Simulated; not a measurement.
System: Ag$_{3}$O$_{4}$.

Space group P2_1/c; the calculation finds a residual pressure of about 6 GPa at this fixed cell. It comes out metallic at this level (no spin, no Hubbard term), which in such compounds can be an artefact.

```
Ag O
1.0
     3.57870    0.00000    0.00000
     0.00000    9.20790    0.00000
    -1.57767    0.00000    5.45348
Ag O
6 8
Cartesian
  1.0573 3.2964 5.1912
  0.1548 7.9004 2.9891
  0.9437 5.9115 0.2623
  1.8462 1.3075 2.4644
  0.0000 0.0000 0.0000
  -0.7888 4.6040 2.7267
  3.1707 1.7320 0.9576
  -0.3808 6.3360 1.7691
  -1.1697 7.4759 4.4958
  2.3818 2.8719 3.6844
  1.4755 4.1445 1.2347
  1.3144 8.7484 1.4921
  0.5256 5.0634 4.2188
  0.6866 0.4595 3.9614
```

Method: DFT PBE, scalar-relativistic, plane waves, PAW.

What makes up the frontier states of this crystal?

The calculation finds no gap at the Fermi level (semilocal functionals can close small gaps).
The states at the Fermi level: O 2p (60 %) and Ag 4d (40 %) by Löwdin projection on a minimal orbital set; in space O about 55 % and Ag about 45 %.

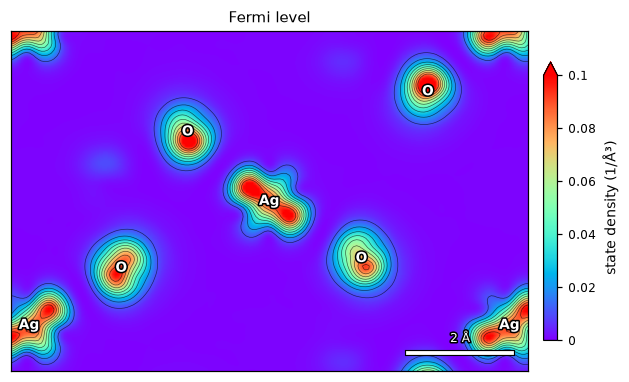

Computed densities of these states (window −0.25 to +0.25 eV about the Fermi level) on the (101̄) plane of the conventional cell.

In a PAW calculation such maps are meaningful between the atoms, not at the nuclei.

The run took 69 s on 4 threads of Arm Neoverse N1, on a shared host, peak memory 1.4 GiB.
